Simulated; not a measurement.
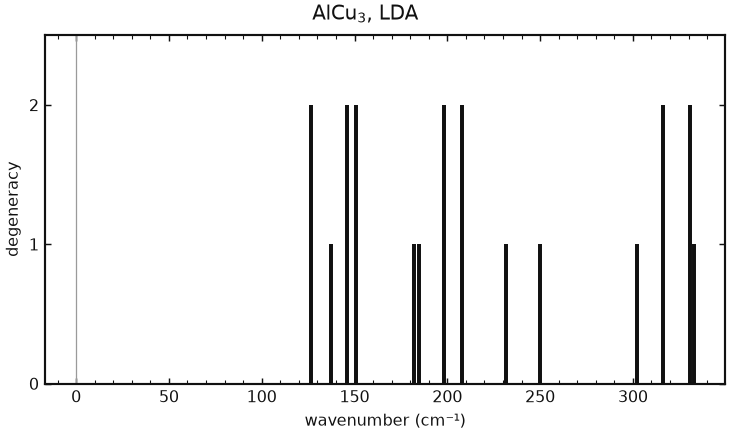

Computed with an electronic-structure code: harmonic phonon frequencies at the zone centre with atoms at rest in the given cell, without the long-range term of polar modes, the three translations left out, imaginary frequencies are negative; plane waves with PAW datasets, Γ-centred k mesh. Level: LDA, no spin polarisation.

- wave cutoff: 420 eV
- k mesh: 12×12×8
- occupations: Fermi–Dirac
- smearing width: 0.15 eV
- volume relative to the relaxed cell: 0.98
- phonon method: linear response

Starting cell:
```xyz
8
Lattice="5.0486 0.0000 0.0000 -2.5243 4.3722 0.0000 0.0000 0.0000 4.1012" Properties=species:S:1:pos:R:3 pbc="T T T"
Al    2.5243    1.4574    1.0253
Al    0.0000    2.9148    3.0759
Cu    1.2514    0.7225    3.0759
Cu    3.7972    0.7225    3.0759
Cu    2.5243    2.9272    3.0759
Cu    1.2729    3.6497    1.0253
Cu   -1.2729    3.6497    1.0253
Cu    0.0000    1.4450    1.0253
```

**Figure.** Zone-centre optical phonon frequencies (the three acoustic modes are left out) for AlCu₃, space group P6_3/mmc (No. 194).

No frequency is imaginary, so the structure is stable to these displacements (zone-boundary modes weren't tested here). The highest mode lies at 333.0 cm⁻¹. The optical modes lie at 126.6 (×2), 137.1, 146.2 (×2), 150.9 (×2), 182.3, 184.7, 198.4 (×2), 208.0 (×2), 231.7, 249.8, 302.2, 316.1 (×2), 330.7 (×2), 333.0 cm⁻¹.

Note: metal sensitive to the k mesh.

The LDA phonon run behind this took 16 min of wall time on 2 threads of virtual AMD Turin (Zen 5), with a peak memory of 5 GiB. The command was `dft run input.yaml --threads 2 --pin off --max-ram 6144MiB --backend cpu --events-out ev --progress --plain --runs-dir out`. The host was shared, so the time is rough. The program was a development build.
